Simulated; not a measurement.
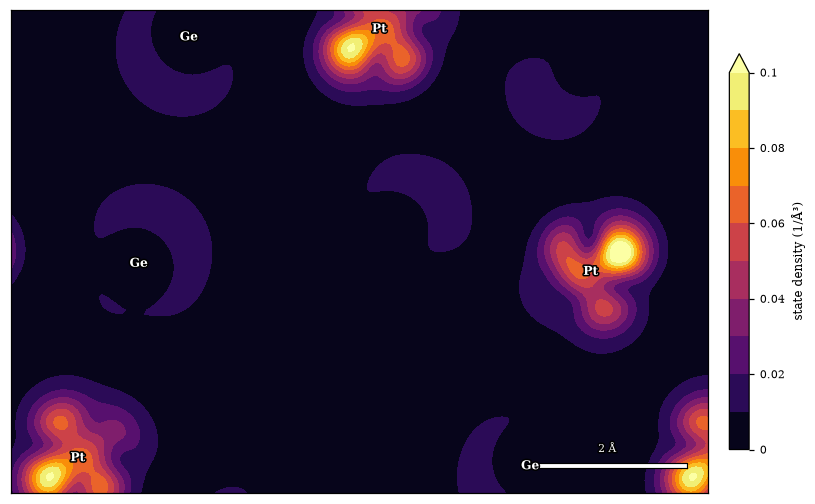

The picture shows: GePt. Density of the Kohn–Sham states from −0.25 to +0.25 eV about the Fermi level (the states at the Fermi level), scaled to one electron a cell: a map on the (111) plane of the conventional cell.

Space group Pnma; the calculation finds a residual pressure of about 8 GPa at this fixed cell. Spin-orbit coupling, left out here, splits and shifts the levels of such heavy elements, by tenths of an eV up to several eV.

These are results of an electronic-structure code, DFT PBE, scalar-relativistic, plane waves, PAW, not measurements.

The plotted fields are those of the smooth pseudo-waves, so they aren't physical inside the PAW spheres.

Which atoms and orbitals make up these states?

Answer. Löwdin projections on the PAW files' atomic orbitals give Pt 5d (45 %), Ge 4p (35 %) and Ge 4s (15 %).
- In space (atomic cells sized by Bader volumes) the density divides as Pt about 70 % and Ge about 30 %. The two measures disagree here: the projection uses a minimal set of atomic orbitals, while the spatial cells share out diffuse density by volume.
- It nearly vanishes midway along the shortest Pt–Pt contact.

Timing: of two timed runs behind this (inputs of 8 atoms), the shorter took 1.7 min of wall time and the longer 2.4 min, on 2 threads of Arm Neoverse N1. Launch command: `dft run input.yaml --threads 2 --pin off --max-ram 4096MiB --backend cpu --events-out ev --progress --plain --runs-dir out`. The hosts were shared with other jobs. The program was a development build.
